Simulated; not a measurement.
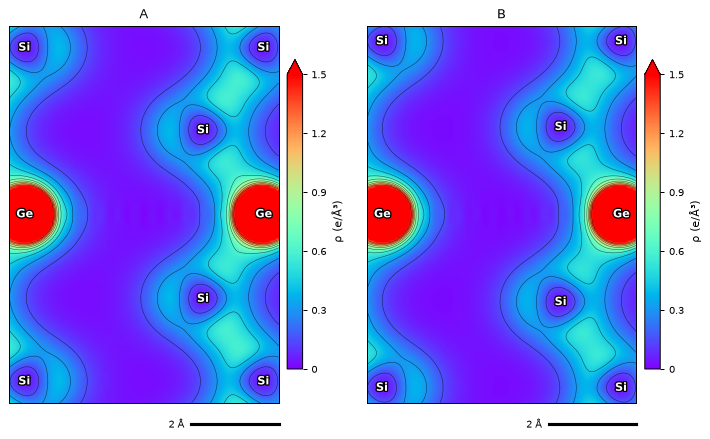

Si7Ge. The valence electron density of two cells that differ in size and shape, on the (110) plane of each (indices in the axes of the calculation cell), at one length scale and on one colour scale; one has 19.8 and the other 21.4 Å³ an atom.

Space group P-42m; a cell that goes back to a database of computed crystals (as listed there, or changed since), not necessarily the ambient phase.

Theory: DFT PBEsol, scalar-relativistic, plane waves, PAW.

In a PAW calculation such maps are meaningful between the atoms, not at the nuclei.

The larger cell:

```cif
data_structure
_symmetry_space_group_name_H-M 'P 1'
_symmetry_Int_Tables_number 1
_cell_length_a 5.4592
_cell_length_b 5.7321
_cell_length_c 5.4592
_cell_angle_alpha 90.000
_cell_angle_beta 90.000
_cell_angle_gamma 90.000
_cell_volume 170.83
loop_
_atom_site_label
_atom_site_type_symbol
_atom_site_fract_x
_atom_site_fract_y
_atom_site_fract_z
_atom_site_occupancy
Si1 Si 0.25260 0.25260 0.25260 1
Si2 Si 0.00000 0.50000 0.50000 1
Si3 Si 0.50000 0.50000 0.00000 1
Si4 Si 0.50000 0.00000 0.50000 1
Si5 Si 0.74740 0.25260 0.74740 1
Si6 Si 0.74740 0.74740 0.25260 1
Si7 Si 0.25260 0.74740 0.74740 1
Ge1 Ge 0.00000 0.00000 0.00000 1
```

The smaller cell: a = 5.459 Å, b = 5.323 Å, c = 5.459 Å, α = 90.00°, β = 90.00°, γ = 90.00°.

**Which panel shows the smaller cell, and what does the compression change?**

Panel A is the smaller cell, by 7 % in volume. From the larger cell to the smaller, the shortest Si–Ge contact goes from 2.43 to 2.37 Å, and the density at its midpoint from 0.51 to 0.56 e/Å³; Si–Si goes from 2.40 to 2.34 Å, and the density at its midpoint from 0.53 to 0.58 e/Å³; the pressure goes from −4.0 to 2.4 GPa.

Of two timed runs behind this (PBEsol single point; inputs of 8 atoms), the shorter took 5 s of wall time and the longer 5.8 s, on 2 threads of Intel Xeon 6975P-C (Granite Rapids). Launch command: `dft run input.yaml --threads 2 --pin off --max-ram 5120MiB --backend cpu --events-out ev --progress --plain --runs-dir out`. The hosts were shared with other jobs. The program was a development build.
